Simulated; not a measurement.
Single-point calculation, with input and output: BN

- system: BN (Cm, 2 atoms in the cell)
- method: DFT, PBEsol, plane waves, PAW, no spin polarisation

The structure derives from a Materials Project entry. Figures and captions count atoms from 1; the log counts them from 0 in places.

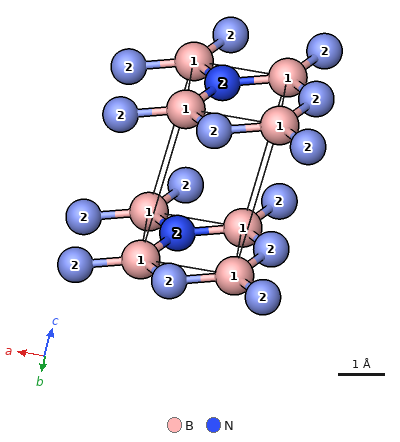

The input geometry (ball-and-stick view of the cell of the calculation, seen at an oblique angle; neighbours outside the cell are drawn fainter; atoms are numbered from 1 in the order of the input).

Key numbers:

| quantity | value |
| --- | --- |
| outcome | converged |
| space group (tolerance 0.01 Å) | Cm (8) |
| electrons treated | 8 |
| free energy | −533.7796 eV |
| Fermi energy | 6.226 eV |
| gap on the k-point mesh | 4.22 eV |
| pressure | 0.00 GPa |
| largest force (length of the vector) | under 0.001 eV/Å |
| hardware | 1 thread of Intel Xeon @ 2.70GHz, 189 GiB of memory available, shared host |
| wall time | 18 s |
| peak memory | 0.7 GiB |

Remarks:

Settings chosen away from the usual ones: kpoints.mp_grid.grid set to [15, 15, 15] (from [12, 12, 12]); basis.ecutrho_ratio set to 8; scf.mixing.preconditioner set to resta. The program warns: near-symmetries of the structure were not used.

Input file:
```yaml
crystal:
  lattice:
    - [2.4954548134, 0.0008796211, -0.2078993825]
    - [-1.2396537813, 2.1657667325, 0.2079154261]
    - [-0.91344343, -0.9176876863, 3.5499068678]
  atoms:
    - { symbol: B, position: [0.9908813384, 0.991339749, -0.0063929805] }
    - { symbol: "N", position: [0.6572676616, 0.324544251, 0.9931979805] }
basis:
  ecutwfc: 420
  ecutrho_ratio: 8
kpoints:
  mp_grid: { grid: [15, 15, 15] }
hamiltonian:
  xc: pbesol
scf:
  occupations: { method: gaussian, width: 0.02 }
  mixing: { preconditioner: resta }
output:
  forces: true
  eigenvalues: true
  stress: true
```

Run as:
```bash
dft run input.yaml --threads 1 --pin off --max-ram 3072MiB --backend cpu --events-out ev --progress --plain --runs-dir out
```

The program's output:
```
Warning: 1 symmetry operations that the atoms keep within the bar at which the run's group was sought (crystal.symmetry.tolerance 1.0e-5, or twice it) were not taken beside the 1 unitary ones that the detection took (of a slab, those that keep its plane). If the more symmetric cell is meant, write the vectors of crystal.lattice to more decimals, or, with the positions in fractional coordinates, give it by lengths and angles (which lays the cell in the standard orientation, to which the deck's other Cartesian keys then refer), with the lengths that are meant to be equal typed equal, the angles likewise, and each angle that the symmetry fixes typed at its exact value (of a frozen-density pass: in the run whose state it reads). The detection then takes those 1 too, where the atoms keep them as a group. The lattice (crystal.lattice as typed, or as saved on a frozen-density pass laid at its state's geometry) misses each of them by more than the tolerance, the farthest off changing a squared length by the fraction 7.9e-5. The run does not impose them: its cell is that one, or, where this deck is also told that its lattice was moved onto its group, that cell laid onto the operations that were taken. If the cell is strained on purpose, what lies past the tolerance is rightly left out.
Engine: dft, x86_64-unknown-linux-gnu
Pseudopotentials: kind: paw
Pseudopotential: B, paw, valence charge 3, recommended cutoff 420 eV (normal), B.paw
Pseudopotential: N, paw, valence charge 5, recommended cutoff 420 eV (normal), N.paw
Functional definition: PBEsol
  exchange = pbesol_x
  correlation = pbesol_c
Crystal: 2 atoms, lattice volume = 19.018 Å³
Basis set: ecut = 420 eV, 375 PW (Γ), exchange–correlation on 48×48×72 points (8 copies of the dense FFT grid, shifted against one another)
Bands: 8, of which v1, the nominal top of the filled ones, is band 4 counted from 1 (3 counted from 0)
Symmetry: 1 space group operations
Space group: P1 (ITA 1), of the structure as read, at distance tolerance 2.7e-5 Å
k-points: 1688 of 3375 (time reversal used)
Non-local potential: B, projectors of the file, l = 0: 2, l = 1: 2, l = 2: 1
Non-local potential: N, projectors of the file, l = 0: 2, l = 1: 2, l = 2: 1
PAW form: soft (Blöchl's): semilocal exchange-correlation on the pseudo side does not see the compensation charge
PAW frozen core: B, regenerated for the run's functional, and the local potential with it (the file was generated under x = pbe(κ = 0.804, μ = 0.2195149727645171), c = pbe(β = 0.06672455060314922))
PAW frozen core: N, regenerated for the run's functional, and the local potential with it (the file was generated under x = pbe(κ = 0.804, μ = 0.2195149727645171), c = pbe(β = 0.06672455060314922))
PAW one-centre angular grid: B, 110 points (default); XC on 64 Gauss nodes
PAW one-centre angular grid: N, 110 points (default); XC on 64 Gauss nodes
Initial density: superposition of atomic densities (neutral atoms: chi_scale 0, normalization atom), corrected by the library's trained network
Initial wavefunctions: pseudopotential atomic-orbital guess
Functional: x = pbesol(κ = 0.804, μ = 0.12345679012345678), c = pbesol(β = 0.046)
SCF iter   1: F=—  HF=-533.782624 eV  |F-HF|=—  |Δ(HF+E_count)|=         —  Δρ=8.75e-3  dr2=1.29e-2  ethr=1.77e-3  ⟨swp⟩=4.9  Hψ=91439  notcnv=0
preconditioner: resta → Resta (q_TF=auto, 2.362 Å⁻¹)  ε∞=2.7, the Penn estimate 2.736150509969102  [insulator: Δε(μ)=4.123 eV  Ē_g=18.278 eV  σ=0.020 eV  W_gap=1.00  ℏωp=24.1 eV]
SCF iter   2: F=—  HF=-533.779587 eV  |F-HF|=—  |Δ(HF+E_count)|=   3.04e-3  Δρ=1.89e-3  dr2=5.68e-4  ethr=1.61e-4  ⟨swp⟩=2.2  Hψ=34459  notcnv=0
SCF iter   3: F=—  HF=-533.779611 eV  |F-HF|=—  |Δ(HF+E_count)|=   2.31e-5  Δρ=9.10e-4  dr2=1.58e-4  ethr=7.11e-6  ⟨swp⟩=2.1  Hψ=17311  notcnv=0
SCF iter   4: F=—  HF=-533.779638 eV  |F-HF|=—  |Δ(HF+E_count)|=   2.70e-5  Δρ=1.27e-4  dr2=3.06e-6  ethr=1.98e-6  ⟨swp⟩=2.8  Hψ=24698  notcnv=0
SCF iter   5: F=—  HF=-533.779641 eV  |F-HF|=—  |Δ(HF+E_count)|=   3.93e-6  Δρ=3.27e-5  dr2=1.38e-7  ethr=3.83e-8  ⟨swp⟩=2.4  Hψ=19420  notcnv=0
SCF iter   6: F=-533.779642 eV  HF=-533.779642 eV  |F-HF|=1.52e-9  |Δ(HF+E_count)|=   1.07e-7  Δρ=2.75e-6  dr2=1.08e-9  ethr=1.25e-9  ⟨swp⟩=5.0  Hψ=67449  notcnv=0
SCF 1 converged in 6 iterations: F = -533.779642 eV  dr2 = 1.08e-9
  greatest PAW one-centre occupation: 0.795 electrons in one spin orbital (limit 2), on the N atom at site 1 (counted from 0), in its partial waves of l = 0
SCF converged after 6 iterations
Free energy (F): -533.779642 eV
Harris-Foulkes:  -533.779642 eV  (|F-HF|=1.52e-9)
Internal energy: -533.779642 eV  (E = F + TS)
E sigma→0 (E₀):  -533.779642 eV
Fermi energy:    6.226199 eV
--- Per-component energies (eV) ---
  E_band       = -24.007541
  E_kinetic    = 182.683994
  E_local      = -373.172947  (includes V_loc(G=0)·N_el)
  E_nonlocal   = 57.989817
  E_hartree    = 122.530097
  E_xc         = -91.169152
  E_vxc        = -113.600239  (∫ρ·V_xc dr)
  E_paw        = -198.923623  (= ΣΔE_a)
  E_vpaw       = -22.968270  (= ΣTr[D̂ρ^β])
  E_aug_tail   = 0.000001  (compensation charges beyond the density's cutoff)
  E_ewald      = -233.760637
  E_core_change = 0.042810  (= ΣΔE_core)
  E_smearing   = -0.000000  (= −TS)
  E_closure    = -0.000000  (closes the sum)
  Σ components = -533.779642   (vs F -533.779642, Δ=0.00e0)
--- Forces (eV/Å), atoms counted from 1 ---
  atom   1  B      0.00001497    -0.00000437    -0.00002117
  atom   2  N     -0.00001584     0.00000487     0.00001242
  max |Σ_I F_I| component: 8.75e-6 eV/Å
--- Stress (GPa, compression-positive) ---
       -0.001095       0.001650      -0.035741
        0.001652       0.000807       0.020537
       -0.035711       0.020497       0.000801
  P = ⅓ Tr σ = 0.0002 GPa (0.002 kbar)
--- Band table (eV; the first three rows and the last of 1688) ---
  k-point 0: bands = ["-13.5978", "-0.2921", "2.8190", "2.8195", "8.8805", "15.7165", "15.7233", "17.0922"]
  k-point 1: bands = ["-13.5896", "-0.3815", "2.8188", "2.8189", "9.0590", "15.7146", "15.7208", "17.0684"]
  k-point 2: bands = ["-13.5662", "-0.6216", "2.8171", "2.8176", "9.5628", "15.7092", "15.7136", "16.9981"]
  k-point 1687: bands = ["-10.5893", "-4.3040", "-0.1826", "2.8893", "8.9710", "14.1090", "16.6909", "20.8663"]
```

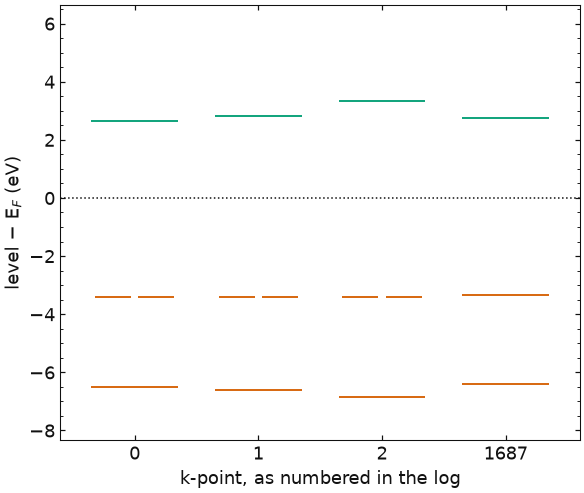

Kohn–Sham levels near the Fermi level (dotted) at the few k-points that the log prints; levels within 0.02 eV of each other stand side by side. Among these points the highest filled and lowest empty levels are 5.99 eV apart; the gap on the full mesh, 4.22 eV, has an edge at a point that isn't printed.
